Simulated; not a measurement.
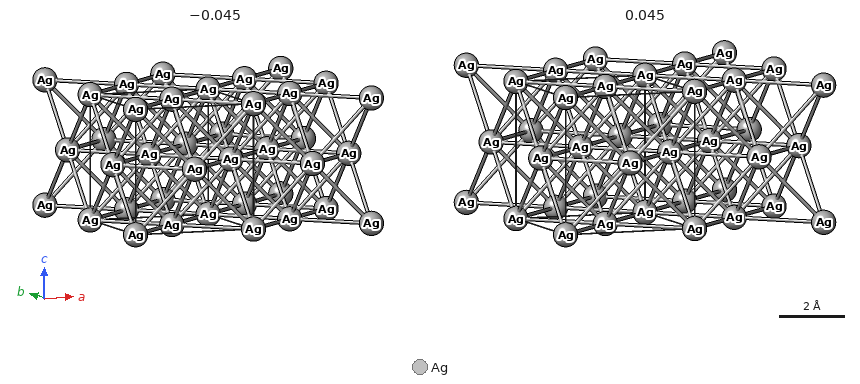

A crystal of Ag (set up in Fm-3m), under equal strain along all axes (cell held, atoms fixed by symmetry), with energies (extrapolated to zero smearing) counted from the relaxed crystal, which is the row at zero. The picture shows the first and the last member. A ball-and-stick model of the conventional cell (2 times the calculation's cell), repeated 2 × 2 × 1 with one cell outlined, seen slightly off an axis. Lengths and directions refer to the drawn axes.

Computed with an electronic-structure code: DFT r2SCAN, scalar-relativistic, plane waves, PAW. Settings: plane-wave cutoff 500 eV; k-point mesh 18 × 18 × 12; occupations gaussian; smearing width 0.1 eV; no spin polarisation.

| strain | energy (meV/atom) | a (Å) |
| --- | --- | --- |
| −0.045 | 127.01 | 3.920 |
| −0.03 | 52.61 | 3.981 |
| −0.015 | ? | ? |
| 0.0 | 0.00 | 4.104 |
| 0.015 | 10.36 | 4.166 |
| 0.03 | 39.00 | 4.227 |
| 0.045 | 82.19 | 4.289 |

> Fill in the missing row.

A parabola through three neighbouring rows (−0.045, −0.03, 0.0) gives, with Lagrange weights, (−0.3333)(127.01) + (1.0000)(52.61) + (0.3333)(0.00) = 10.28 meV/atom. The calculation gives 12.36 meV/atom (a = 4.043 Å). The estimate is 2.08 meV/atom too low. From the first member to the last: Ag–Ag 2.772 → 3.033 Å.

The whole series:

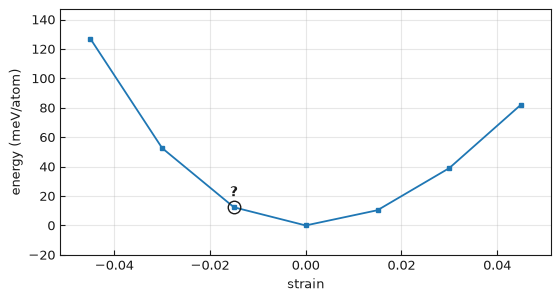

Cost: 7 of the runs behind this (r2SCAN single point; inputs of 2 atoms) took 50 to 71 s of wall time each (median 54 s), on one thread of Intel Xeon at 2.5 GHz (Skylake/Cascade Lake). Launch command: `dft run input.yaml --threads 1 --pin off --max-ram 2560MiB --backend cpu --events-out ev --progress --plain --runs-dir out`. The hosts were shared, and the program was a development build.
